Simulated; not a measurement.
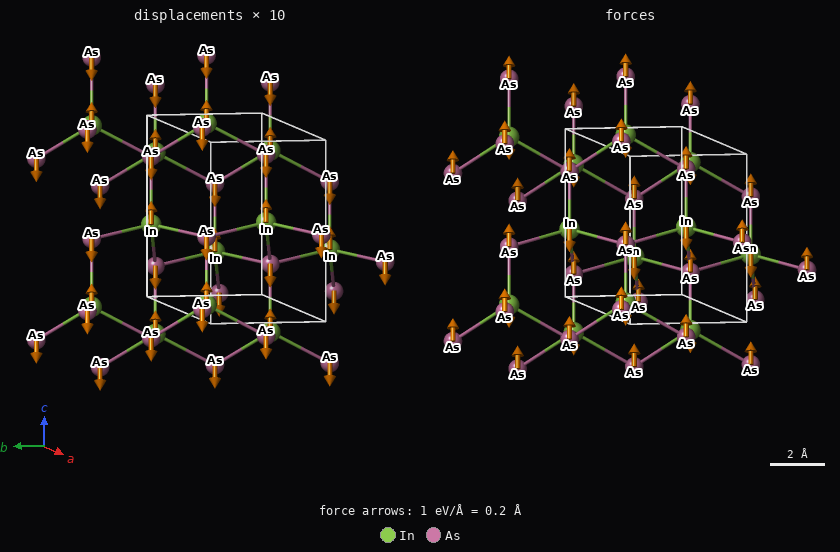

Left: a symmetric starting cell of InAs, with orange arrows for the displacements applied to it (without the part that the change of the cell carries along). Right: the displaced structure with the computed forces. Besides, the cell is strained by −7.5 % along c and +1.5 % across it (volume −4.7 %). The picture is a ball-and-stick view of the cell of the calculation, repeated 2 × 2 × 1 with one cell outlined, seen from a free direction.

The calculation used an electronic-structure code, DFT PBE, scalar-relativistic, plane waves, PAW. Settings: plane-wave cutoff 420 eV; k-point mesh 12 × 12 × 6; occupations gaussian; smearing width 0.1 eV; no spin polarisation.

How do the forces relate to the distortion?

Answer. Atoms are displaced by 0.09 Å relative to the cell. No relaxation follows. The starting cell wasn't computed here and needn't be at equilibrium, so the pressure needn't be due to the change alone. Near-neighbour distances before and after: As–In 2.646 → 2.270 to 2.721 Å. The space group stays P6_3mc (No. 186). The pressure is 9.9 GPa (not all of it need come from the change, since the unchanged cell can be under pressure at this level too). The principal stresses (compression positive) are 32.1 GPa along c and −1.2 GPa across it. The largest forces, 4.5 eV/Å, act on In and As. The forces point straight back along the displacements (cosine −1.00).

The PBE single point behind this (4 atoms in its input) took 31 s of wall time on one thread (processor not recorded). The command was `dft run input.yaml --threads 1 --pin off --max-ram 1331MiB --backend cpu --events-out ev --progress --plain --runs-dir out`. The program was a development build.
